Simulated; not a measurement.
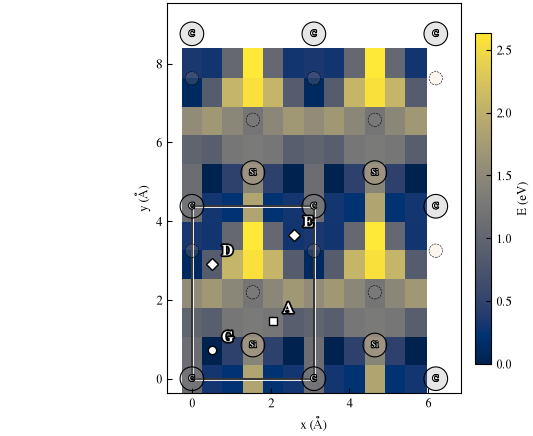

O on a SiC(110) slab cut from the F-43m phase, its upper half relaxed before the scan (8 atoms of substrate and one adsorbate in a 1 × 1 cell). 
- O is moved over the surface cell; relaxed at each place: the height of the adsorbate's atoms; substrate rigid; the origin of the map has the adsorbate above C8.
- Places are given modulo a cell vector. The map is drawn in real space over the plane of the surface.
- Grid: 6 × 6 points; 24 points were computed and 12 follow by symmetry.
- All energies are given in eV relative to the lowest grid point.
- Energies and slopes of some neighbouring points disagree (a jump in structure or state, or too coarse a mesh). The magnetic moment jumps between some neighbouring points. With one adsorbate in each 1 × 1 cell, its nearest image is 3.1 Å away, so neighbouring adsorbates interact.
- Computed with an electronic-structure code, DFT PBE, scalar-relativistic, plane waves, PAW. Settings: cutoff 420 eV, k-mesh 9×6×1, gaussian smearing 0.05 eV, spin-polarised.

The picture shows one coloured cell a grid point, labelled circles for the atoms of the top layer and small ones for the second layer, the outline of one cell of the 2 × 2 shown, lettered points.

**Rank the lettered points by energy, lowest first.**

G (0.00 eV), E (0.29 eV), D (0.86 eV), A (1.24 eV).

PAW datasets: the set soft_1.

The run behind this (9 atoms in its input) needed 80 min of wall time on 2 threads of Arm Neoverse V1. The command was `dft run input.yaml --threads 2 --pin off --max-ram 6144MiB --backend cpu --events-out ev --progress --plain --runs-dir out`. The host was shared, and the program was a development build.
